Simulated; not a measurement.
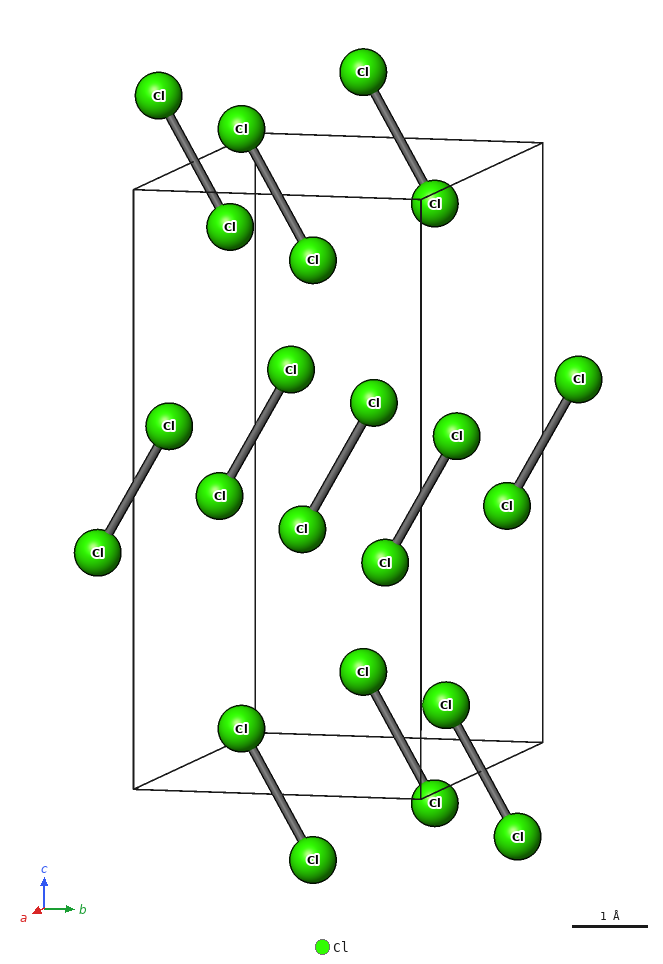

Drawn in the ball-and-stick manner and seen slightly off an axis. The conventional unit cell is outlined; an atom on or near a face, edge or corner is repeated at each equivalent position. Atoms just outside the outline that bond to atoms inside are added.

Cl, space group Cmce (No. 64), a = 6.250 Å, b = 4.014 Å, c = 8.147 Å, α = 90.00°, β = 90.00°, γ = 90.00°. The initial geometry was a structure listed in the Materials Project. Earlier steps of the study may have refined or changed the cell and positions. A calculation with the program used it as input.

This one geometry was computed with an electronic-structure code (DFT, plane waves, PAW) at six levels of theory: PBE0, PBE, r2SCANh, dielectric-dependent PBE0 (fraction 1/eps_inf of PBE), r2SCAN and HSE06.

Q: Which level gives the highest pressure at this volume, and what does that say about its equilibrium volume?

A: Highest: PBE (2.2 GPa), which points to the largest equilibrium volume. Lowest, with the smallest volume: PBE0 (0.9 GPa), r2SCANh (0.4 GPa), dielectric-dependent PBE0 (fraction 1/eps_inf of PBE) (0.9 GPa) and r2SCAN (0.8 GPa). Levels within 0.5 GPa of each other can't be told apart.

Q: How does the band gap change with the level of theory?

A: PBE: a gap of 2.20 eV, direct; r2SCAN: a gap of 2.57 eV, direct; r2SCANh: a gap of 3.45 eV, direct; HSE06: a gap of 3.80 eV, direct; dielectric-dependent PBE0 (fraction 1/eps_inf of PBE): a gap of 4.51 eV, direct; PBE0: a gap of 4.57 eV, direct.

Q: Collect the results in a table.

A:
| level | cutoff (eV) | k-mesh of the run's cell | gap (eV) | pressure (GPa) |
| --- | --- | --- | --- | --- |
| PBE0 | 420 | 6×6×2 | 4.57 | 0.9 |
| PBE | 420 | 8×8×4 | 2.20 | 2.2 |
| r2SCANh | 500 | 6×6×2 | 3.45 | 0.4 |
| dielectric-dependent PBE0 (fraction 1/eps_inf of PBE) | 420 | 6×6×2 | 4.51 | 0.9 |
| r2SCAN | 500 | 8×8×4 | 2.57 | 0.8 |
| HSE06 | 420 | 6×6×2 | 3.80 | 1.0 |

Gaps are taken on the k-mesh, the band path or extra points of each run.

Run times: 6 timed runs behind this (inputs of 4 atoms) needed 4.5 to 84 s of wall time each (median 64 s), on 2 threads of Arm Neoverse V2. Among them: PBE band structure, 4.5 s; r2SCAN single point, 9 s; PBE0 single point, 62 s; HSE06 single point, 65 s; r2SCANh single point, 83 s. Launch command: `dft run input.yaml --threads 2 --pin off --max-ram 2211MiB --backend cpu --events-out ev --progress --plain --runs-dir out`. The times give a sense of scale, and aren't a controlled comparison. The hosts were shared, and the program was a development build.
